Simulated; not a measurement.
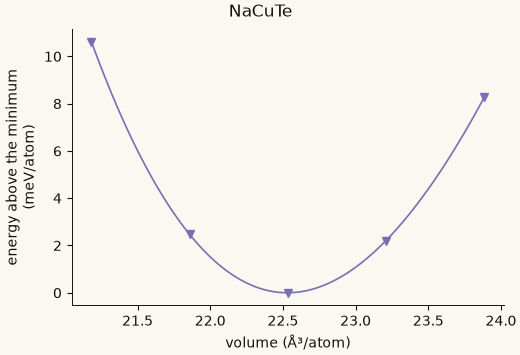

Method: third-order Birch-Murnaghan fit to density functional energies at scaled volumes of the given relaxed cell, shape and atoms relaxed at each volume (as far as symmetry leaves them free); energies count from the fitted minimum; plane waves with PAW datasets, Γ-centred k mesh. Level: r2SCAN, no spin polarisation.

```
       setting     value
   wave cutoff    500 eV
        k mesh     6×6×4
   occupations  Gaussian
smearing width   0.02 eV
```

Cell as given: a = 4.361 Å, b = 4.361 Å, c = 7.110 Å, α = 90.00°, β = 90.00°, γ = 90.00°; 6 atoms.

**Figure.** Energy above the minimum against volume for NaCuTe, space group P4/nmm (No. 129).

A third-order Birch–Murnaghan fit gives V0 = 22.53 Å³/atom, B0 = 36.9 GPa and B′ = 5.5. The energy above the minimum is 10.6 meV/atom at volume 21.182 Å³/atom and 8.3 meV/atom at 23.886 Å³/atom; the lowest computed point is at volume 22.534 Å³/atom (0.0 meV/atom).

Wall-clock times with 6 atoms in the input, where recorded: r2SCAN fixed-volume relaxation (4 runs), 92 s to 2.1 min each; r2SCAN cell relaxation, 2.3 min. They ran on one thread of Arm Neoverse V2. This isn't a like-for-like benchmark. The hosts were shared with other jobs. The program was a development build.
